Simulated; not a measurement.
**Single-point calculation of In15ReSe16 (charge +1) (part 2 of 3)**

In15ReSe16 (defect cell, 32 atoms in the cell, total charge +1); DFT PBE, scalar-relativistic, plane waves, PAW, spin-polarised; cutoff 420 eV, 3×3×1 k-mesh, Gaussian smearing of 0.05 eV, collinear spins. The structure derives from an entry of the Crystallography Open Database.

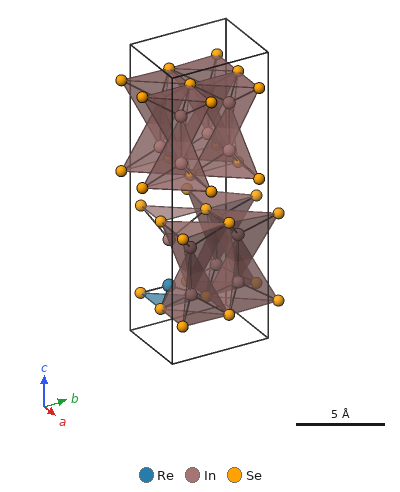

The structure (polyhedral view of the cell of the calculation, seen slightly off an axis; polyhedra are completed across the faces of the cell). An atom can appear more than once, as a periodic image.

Output, continued:
```
  k-point 1 ↑: bands = ["-73.4947", "-41.3445", "-41.3440", "-41.3428", "-41.3416", "-41.3412", "-41.3402", "-41.3109", "-41.3102", "-41.3080", ... 70 levels left out ..., "-40.1639", "-35.6097", "-35.6083", "-35.2194", "-8.1007", "-8.0371", "-8.0333", "-7.9788", "-7.9396", "-7.9349", "-7.8853", "-7.8588", "-7.8411", "-7.8357", "-7.8204", "-7.8080", "-7.7735", "-7.7696", "-7.7579", "-7.7410", "-7.7396", "-7.7206", "-7.6714", "-7.6625", "-7.6618", "-7.6306", "-7.5738", "-7.5703", "-7.5699",
      "-7.5612", "-7.5454", "-7.5228", "-7.5198", "-7.5085", "-7.5049", "-7.5045", "-7.4972", "-7.4879", "-7.4855", "-7.4741", "-7.4698", "-7.4635", "-7.4599", "-7.4520", "-7.4073", "-7.3987", "-7.3954", "-7.3900", "-7.3871", "-7.3806", "-7.3802", "-7.3741", "-7.3715", "-7.3495", "-7.3391", "-7.3252", "-7.3221", "-7.3012", "-7.2943", "-7.2912", "-7.2721", "-7.2596", "-7.2588", "-7.2435", "-7.2360", "-7.2359", "-7.2239", "-7.1922", "-7.1888",
      "-7.1606", "-7.1545", "-7.1315", "-7.1313", "-7.1217", "-7.1124", "-7.0414", "-6.9892", "-6.9614", "-6.9523", "-6.7273", "-6.3437", "-6.1881", "-6.0323", "-5.8181", "-5.6847", "-5.5913", "-5.5066", "-5.2956", "-5.2252", "-5.2162", "-5.1871", "-5.0237", "-4.9987", "-4.9315", "-4.9148", "0.5807", "0.6252", "0.6523", "1.0582", "1.0671", "1.1770", "1.2422", "1.3323", "1.4425", "1.5613", "1.7921", "1.8909", "1.9009", "2.2880",
      "2.6388", "2.7505", "2.8557", "3.0512", "3.1309", "3.2494", "3.4346", "3.5211", "3.6964", "3.7903", "3.8079", "3.8710", "3.9980", "3.9991", "4.1460", "4.2773", "4.2831", "4.3880", "4.4473", "4.4985", "4.5383", "4.5432", "4.7026", "4.7223", "4.8909", "4.8946", "4.9924", "5.0467", "5.1341", "5.1905", "5.2225", "5.2481", "5.3103", "5.3214", "5.4232", "5.6051", "5.6139", "5.7446", "5.7943", "5.8462",
      "6.0643", "6.2881", "6.4576", "6.6634", "6.8767", "7.5388", "7.8570", "8.5039", "8.6127", "8.7427", "8.7878", "8.9989", "9.0288", "9.0924", "9.1754", "9.2374", "9.3184", "9.3562", "9.3659", "9.4888", "9.6651", "9.9860", "10.3731", "10.4558", "10.4577", "10.6771", "10.7750", "10.8391", "10.8568", "10.9187", "11.0488", "11.1140", "11.2430", "11.2500", "11.3000", "11.3328", "11.3757", "11.3918", "11.4691", "11.6558",
      "11.6819", "11.7497", "11.8289", "11.8303", "12.1259", "12.1487", "12.6391", "12.6967", "12.8088", "12.9679", "12.9957"]
  k-point 2 ↑: bands = ["-73.4947", "-41.3445", "-41.3439", "-41.3428", "-41.3416", "-41.3412", "-41.3402", "-41.3109", "-41.3102", "-41.3080", ... 70 levels left out ..., "-40.1639", "-35.6097", "-35.6083", "-35.2194", "-8.1009", "-8.0370", "-8.0330", "-7.9787", "-7.9402", "-7.9344", "-7.8850", "-7.8590", "-7.8412", "-7.8363", "-7.8201", "-7.8078", "-7.7734", "-7.7698", "-7.7577", "-7.7412", "-7.7396", "-7.7205", "-7.6716", "-7.6628", "-7.6617", "-7.6306", "-7.5738", "-7.5705", "-7.5697",
      "-7.5609", "-7.5454", "-7.5229", "-7.5198", "-7.5084", "-7.5049", "-7.5045", "-7.4970", "-7.4883", "-7.4858", "-7.4740", "-7.4700", "-7.4632", "-7.4599", "-7.4518", "-7.4073", "-7.3987", "-7.3955", "-7.3900", "-7.3871", "-7.3808", "-7.3804", "-7.3740", "-7.3713", "-7.3497", "-7.3389", "-7.3253", "-7.3221", "-7.3011", "-7.2941", "-7.2913", "-7.2722", "-7.2597", "-7.2588", "-7.2435", "-7.2364", "-7.2356", "-7.2238", "-7.1921", "-7.1889",
      "-7.1605", "-7.1543", "-7.1319", "-7.1315", "-7.1218", "-7.1121", "-7.0414", "-6.9891", "-6.9617", "-6.9521", "-6.7274", "-6.3436", "-6.1883", "-6.0322", "-5.8180", "-5.6847", "-5.5912", "-5.5067", "-5.2957", "-5.2235", "-5.2177", "-5.1872", "-5.0233", "-4.9989", "-4.9324", "-4.9141", "0.5798", "0.6253", "0.6526", "1.0581", "1.0673", "1.1763", "1.2429", "1.3319", "1.4419", "1.5615", "1.7921", "1.8913", "1.9007", "2.2879",
      "2.6399", "2.7508", "2.8550", "3.0517", "3.1309", "3.2495", "3.4348", "3.5210", "3.6973", "3.7909", "3.8085", "3.8710", "3.9974", "3.9993", "4.1459", "4.2759", "4.2831", "4.3886", "4.4466", "4.4985", "4.5384", "4.5432", "4.7028", "4.7218", "4.8903", "4.8959", "4.9923", "5.0461", "5.1341", "5.1897", "5.2205", "5.2495", "5.3103", "5.3213", "5.4233", "5.6063", "5.6138", "5.7445", "5.7943", "5.8463",
      "6.0639", "6.2888", "6.4572", "6.6641", "6.8757", "7.5403", "7.8574", "8.5027", "8.6113", "8.7435", "8.7873", "8.9994", "9.0281", "9.0929", "9.1754", "9.2363", "9.3199", "9.3562", "9.3647", "9.4897", "9.6639", "9.9858", "10.3726", "10.4550", "10.4570", "10.6807", "10.7747", "10.8382", "10.8570", "10.9173", "11.0468", "11.1137", "11.2441", "11.2518", "11.3005", "11.3318", "11.3748", "11.3931", "11.4719", "11.6555",
      "11.6821", "11.7506", "11.8288", "11.8299", "12.1250", "12.1499", "12.6394", "12.6968", "12.8091", "12.9670", "12.9953"]
  k-point 4 ↓: bands = ["-73.1875", "-41.3433", "-41.3427", "-41.3415", "-41.3385", "-41.3380", "-41.3372", "-41.3044", "-41.3036", "-41.3017", ... 70 levels left out ..., "-40.1627", "-35.2225", "-35.2221", "-34.7887", "-8.0951", "-8.0287", "-8.0226", "-7.9746", "-7.9365", "-7.9309", "-7.8839", "-7.8556", "-7.8357", "-7.8334", "-7.8177", "-7.8055", "-7.7707", "-7.7669", "-7.7547", "-7.7383", "-7.7373", "-7.7176", "-7.6709", "-7.6617", "-7.6606", "-7.6298", "-7.5729", "-7.5698", "-7.5693",
      "-7.5601", "-7.5446", "-7.5220", "-7.5191", "-7.5076", "-7.5040", "-7.5036", "-7.4962", "-7.4874", "-7.4847", "-7.4735", "-7.4700", "-7.4626", "-7.4592", "-7.4520", "-7.4067", "-7.3982", "-7.3950", "-7.3896", "-7.3882", "-7.3817", "-7.3803", "-7.3742", "-7.3707", "-7.3483", "-7.3375", "-7.3250", "-7.3219", "-7.3008", "-7.2938", "-7.2911", "-7.2721", "-7.2597", "-7.2585", "-7.2432", "-7.2362", "-7.2355", "-7.2237", "-7.1919", "-7.1887",
      "-7.1602", "-7.1539", "-7.1317", "-7.1312", "-7.1215", "-7.1118", "-7.0409", "-6.9887", "-6.9614", "-6.9516", "-6.6966", "-6.3127", "-6.1589", "-6.0270", "-5.8140", "-5.6809", "-5.5877", "-5.5014", "-5.2918", "-5.2197", "-5.2098", "-5.1837", "-5.0201", "-4.9945", "-4.9286", "-4.9106", "0.6031", "0.6524", "0.6814", "1.0616", "1.0704", "1.1846", "1.2507", "1.3544", "1.4582", "1.5939", "1.8221", "1.8941", "1.9118", "2.2934",
      "2.7212", "2.8739", "2.9209", "3.1140", "3.2412", "3.2605", "3.4727", "3.5624", "3.7365", "3.8212", "3.8239", "3.8888", "4.0136", "4.0253", "4.1577", "4.2952", "4.2962", "4.4002", "4.4617", "4.5041", "4.5519", "4.5563", "4.7149", "4.7422", "4.9040", "4.9444", "5.0601", "5.0715", "5.1376", "5.2165", "5.2327", "5.2732", "5.3143", "5.3737", "5.4309", "5.6184", "5.6671", "5.7473", "5.8210", "5.8645",
      "6.0812", "6.5039", "6.7496", "6.8618", "7.0490", "7.7189", "7.9863", "8.5215", "8.6247", "8.7846", "8.8085", "9.0170", "9.0485", "9.0997", "9.1848", "9.2466", "9.3368", "9.3845", "9.3958", "9.5104", "9.6839", "9.9923", "10.3962", "10.4739", "10.4810", "10.7189", "10.7968", "10.8487", "10.8631", "10.9333", "11.0667", "11.1270", "11.2511", "11.2706", "11.3112", "11.3393", "11.3826", "11.3994", "11.5014", "11.6582",
      "11.6900", "11.7548", "11.8339", "11.8423", "12.1505", "12.1695", "12.6670", "12.7274", "12.8191", "12.9874", "13.0071"]
--- Löwdin populations: 32 sites ---
  site symbol       q [e]    m [muB]
     0     Re     14.5294     0.7592
     1     In     12.7993     0.0229
     2     In     12.7991     0.0230
     3     In     12.7992     0.0230
     4     In     12.7358     0.0014
     5     In     12.7359     0.0014
     6     In     12.7357     0.0014
     7     In     12.7306     0.0021
     8     In     12.8439    -0.0172
     9     In     12.7354     0.0036
    10     In     12.7354     0.0035
    11     In     12.7354     0.0036
    12     In     12.7381     0.0018
    13     In     12.7381     0.0018
    14     In     12.7382     0.0018
    15     In     12.7321     0.0013
    16     Se     16.1638     0.0058
    17     Se     16.1709     0.0052
    18     Se     16.1702     0.0052
    19     Se     16.1706     0.0052
    20     Se     16.0290     0.0417
    21     Se     16.0285     0.0425
    22     Se     16.0286     0.0414
    23     Se     16.1474    -0.0017
    24     Se     16.2029     0.0068
    25     Se     16.1887     0.0048
    26     Se     16.1892     0.0048
    27     Se     16.1891     0.0048
    28     Se     16.1362     0.0114
    29     Se     16.1359     0.0114
    30     Se     16.1367     0.0114
    31     Se     16.1273     0.0015
  spilling = 0.001986 (of n_electrons = 465.000000)
--- Bader charges: 32 sites ---
  site symbol  charge [e]  shift [e]    m [muB]
     0     Re      0.5426     0.0020     0.7248
     1     In      0.6366     0.0010     0.0203
     2     In      0.6366     0.0010     0.0202
     3     In      0.6366     0.0010     0.0203
     4     In      0.7234     0.0017     0.0019
     5     In      0.7235     0.0017     0.0019
     6     In      0.7234     0.0017     0.0019
     7     In      0.7271     0.0016     0.0026
     8     In      0.7318     0.0013    -0.0041
     9     In      0.7542     0.0018     0.0045
    10     In      0.7544     0.0018     0.0045
    11     In      0.7543     0.0018     0.0046
    12     In      0.7148     0.0016     0.0025
    13     In      0.7148     0.0016     0.0025
    14     In      0.7149     0.0016     0.0025
    15     In      0.7178     0.0016     0.0018
    16     Se     -0.6696     0.0017     0.0051
    17     Se     -0.6797     0.0016     0.0048
    18     Se     -0.6789     0.0016     0.0048
    19     Se     -0.6794     0.0016     0.0048
    20     Se     -0.5027     0.0013     0.0538
    21     Se     -0.5022     0.0013     0.0547
    22     Se     -0.5024     0.0013     0.0536
    23     Se     -0.6599     0.0016    -0.0002
    24     Se     -0.7036     0.0016     0.0068
    25     Se     -0.6923     0.0016     0.0057
    26     Se     -0.6927     0.0016     0.0057
    27     Se     -0.6926     0.0016     0.0057
    28     Se     -0.6384     0.0016     0.0096
    29     Se     -0.6380     0.0016     0.0097
    30     Se     -0.6389     0.0016     0.0097
    31     Se     -0.6354     0.0016     0.0020
  estimated error of the sums over rays = 3.3e-4 e
```

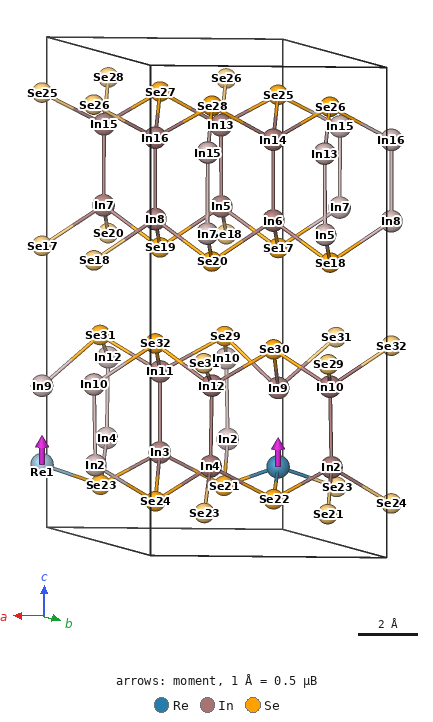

Magnetic moments of the sites as pink arrows (ball-and-stick view of the cell of the calculation, seen at an oblique angle; neighbours outside the cell are drawn fainter; atoms are numbered from 1 in the order of the input); small moments hardly show. The run is collinear, so the axis drawn is arbitrary. Site moments: Re1 (0.52 μB). They are counted near the atoms and needn't add up to the moment of the cell.

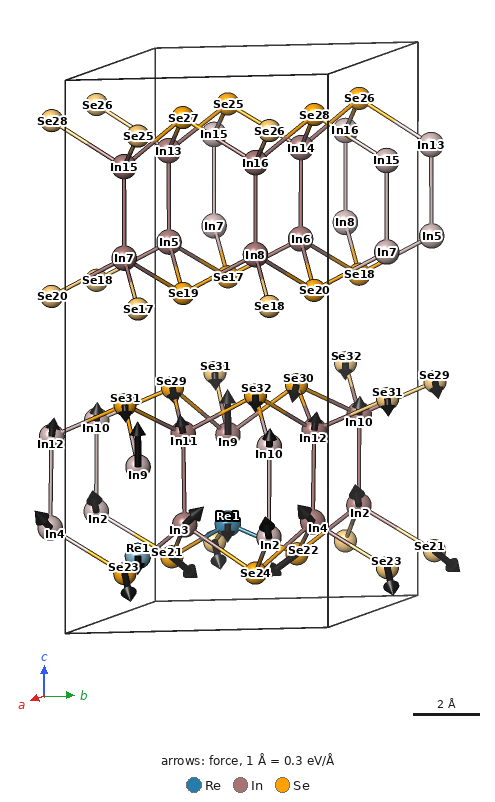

Forces on the atoms as black arrows (ball-and-stick view of the cell of the calculation, seen slightly off an axis; neighbours outside the cell are drawn fainter; atoms are numbered from 1 in the order of the input); the smallest are left out. The largest act on In9 (0.42 eV/Å); Se21, Se22, Se23 (0.38 eV/Å); In3 (0.26 eV/Å); In2, In4 (0.25 eV/Å), among others. The geometry is not a stationary point of this energy.

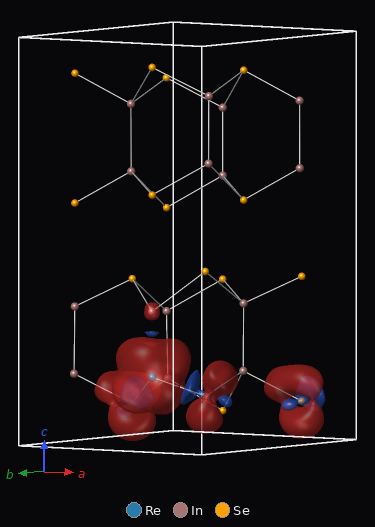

Isosurfaces of the magnetisation density (up minus down) at +0.004 (red) and −0.004 e/Å³ (blue), seen at an oblique angle. Sticks mark near contacts. The outline is the calculation cell. The spin density sits on Re: +0.5 μB in one cell of 32 atoms: a single local moment. The cell of the calculation (32 atoms) carries 1.0 μB net. Core electrons are frozen (PAW), so the fields are smoothed inside the atomic spheres.

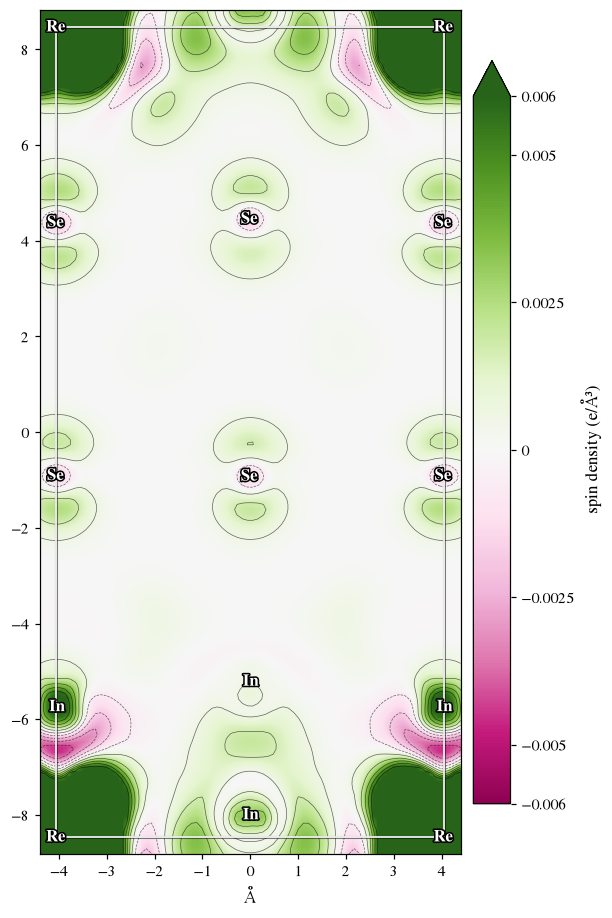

Spin density on the (100) plane of the calculation cell. The spin density sits on Re: +0.5 μB in one cell of 32 atoms: a single local moment. The cell of the calculation (32 atoms) carries 1.0 μB net.

The run was set up as follows.

The input:
```yaml
crystal:
  lattice:
    - [8.1, 0.0, 0.0]
    - [-4.05, 7.014806, 0.0]
    - [0.0, 0.0, 16.93]
  atoms:
    - { symbol: Re, position: [0.1664478461, 0.3331187143, 0.1463263755], spin: 0.8 }
    - { symbol: In, position: [0.1583734507, 0.8293365678, 0.1736303834] }
    - { symbol: In, position: [0.6706779429, 0.3413177293, 0.1735901978] }
    - { symbol: In, position: [0.6709772385, 0.8294073879, 0.1736060932] }
    - { symbol: In, position: [0.3337344779, 0.1665432955, 0.6670441109] }
    - { symbol: In, position: [0.3335880918, 0.6673776059, 0.6670370061] }
    - { symbol: In, position: [0.8324549925, 0.1664639133, 0.6670353736] }
    - { symbol: In, position: [0.8331226406, 0.6666089579, 0.6677838543] }
    - { symbol: In, position: [0.1667578052, 0.3337704202, 0.307124591] }
    - { symbol: In, position: [0.1662584569, 0.8333917245, 0.3385042127] }
    - { symbol: In, position: [0.6668126759, 0.3342004247, 0.3384918485] }
    - { symbol: In, position: [0.66674163, 0.8332549705, 0.3384763964] }
    - { symbol: In, position: [0.3348474914, 0.1650995867, 0.8322492997] }
    - { symbol: In, position: [0.3348152864, 0.6700374131, 0.8322503133] }
    - { symbol: In, position: [0.8300452594, 0.165196483, 0.8322430784] }
    - { symbol: In, position: [0.8333321195, 0.6668158679, 0.8339680164] }
    - { symbol: Se, position: [0.1664988883, 0.3333438079, 0.5926126407] }
    - { symbol: Se, position: [0.1661254969, 0.8332275848, 0.5917708884] }
    - { symbol: Se, position: [0.6667868947, 0.3338585336, 0.5915894441] }
    - { symbol: Se, position: [0.6668160533, 0.8332241022, 0.5917094027] }
    - { symbol: Se, position: [0.325514116, 0.1743724695, 0.0975229525], spin: 0.2 }
    - { symbol: Se, position: [0.3253913954, 0.6508960424, 0.0977111923], spin: 0.2 }
    - { symbol: Se, position: [0.8487617379, 0.1743757655, 0.0974289929], spin: 0.2 }
    - { symbol: Se, position: [0.8331812824, 0.66654475, 0.0921489963] }
    - { symbol: Se, position: [0.1666204781, 0.3334561837, 0.9051302335] }
    - { symbol: Se, position: [0.1672192261, 0.8337616322, 0.9095577138] }
    - { symbol: Se, position: [0.6662813594, 0.3328490371, 0.9094921799] }
    - { symbol: Se, position: [0.6662601774, 0.8337514272, 0.9094756298] }
    - { symbol: Se, position: [0.3240808754, 0.1761201135, 0.4030914583] }
    - { symbol: Se, position: [0.3241410139, 0.648626057, 0.4031633018] }
    - { symbol: Se, position: [0.8514956084, 0.1760561856, 0.4029759716] }
    - { symbol: Se, position: [0.8333820551, 0.667022168, 0.4140687936] }
magnetization:
  spin_polarized: true
total_charge: 1
basis:
  ecutwfc: 420
  fft_grid_basis: typed
kpoints:
  mp_grid: { grid: [3, 3, 1] }
hamiltonian:
  xc: pbe
  pseudopotentials: { kind: paw }
scf:
  occupations: { method: gaussian, width: 0.05 }
output:
  forces: true
  stress: false
  eigenvalues: true
  bader: true
  write_density: true
  volumetric_format: npy
  populations: true
```

Run as:
```bash
dft run input.yaml --threads 4 --pin off --max-ram 10240MiB --backend cpu --events-out ev --progress --plain --runs-dir out
```

Summary:

- outcome: converged
- electrons treated: 465
- free energy: −182360.6929 eV
- Fermi energy: 6.777 eV
- gap on the k-point mesh: none (metallic)
- net moment of the cell: 1.05 μB
- integrated absolute moment: 1.16 μB
- largest force (length of the vector): 0.420 eV/Å
- hardware: 4 threads of Intel Xeon (Granite Rapids), 32 GiB of memory available, shared host
- wall time: 3 min (CPU time 12 min)
- peak memory: 5.8 GiB
